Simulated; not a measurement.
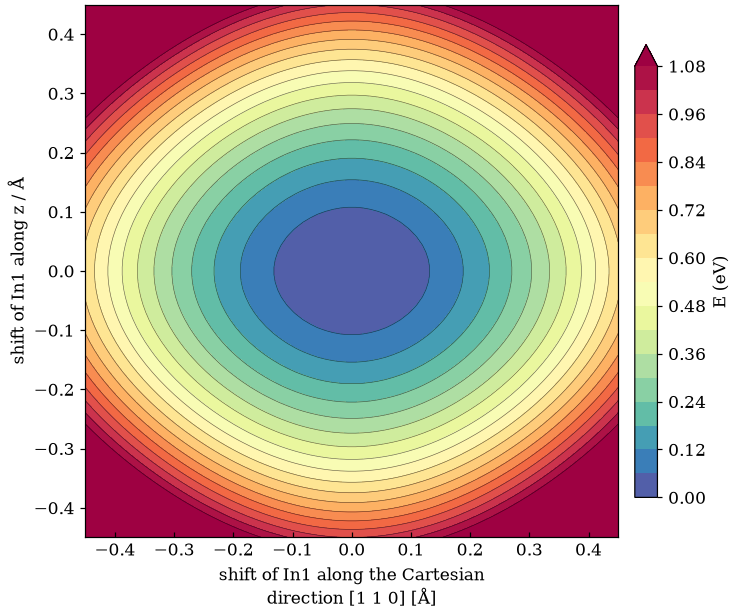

Energy landscape of InGaAs₂ (P-4m2, No. 115; 4 atoms in the cell). Atom In1 is moved over a plane while all other atoms and the cell stay fixed (its periodic images move with it) (x along [1 0 0], y along [0 1 0], z along [0 0 1] of the conventional cell). First axis: shift of In1 along the Cartesian direction [1 1 0]. Second axis: shift of In1 along z. Grid: 5 × 5 points; 9 points were computed and 16 follow by symmetry. Points are written as (first, second). Energies are in eV per cell, from the lowest grid point. The reference cell is the one listed in the database, not relaxed at this level. These are results of DFT r2SCAN, scalar-relativistic, plane waves, PAW, not measurements. Settings: cutoff 500 eV, k-mesh 8×8×6 in the order of the run's cell vectors, gaussian smearing 0.03 eV, no spin polarisation.

Drawn: filled contours, one colour for all values above the top of the scale. Between grid points the surface is interpolated. 

Question: Where are the wells?

Answer: The lowest grid point is at (0.000 Å, 0.000 Å). It is the only kind of minimum in the scanned range. The highest grid point, (−0.450 Å, −0.450 Å), lies 1.95 eV above the lowest. Near the minimum the curvatures are about 6.9 and 10 eV/Å² along the soft and the stiff direction.
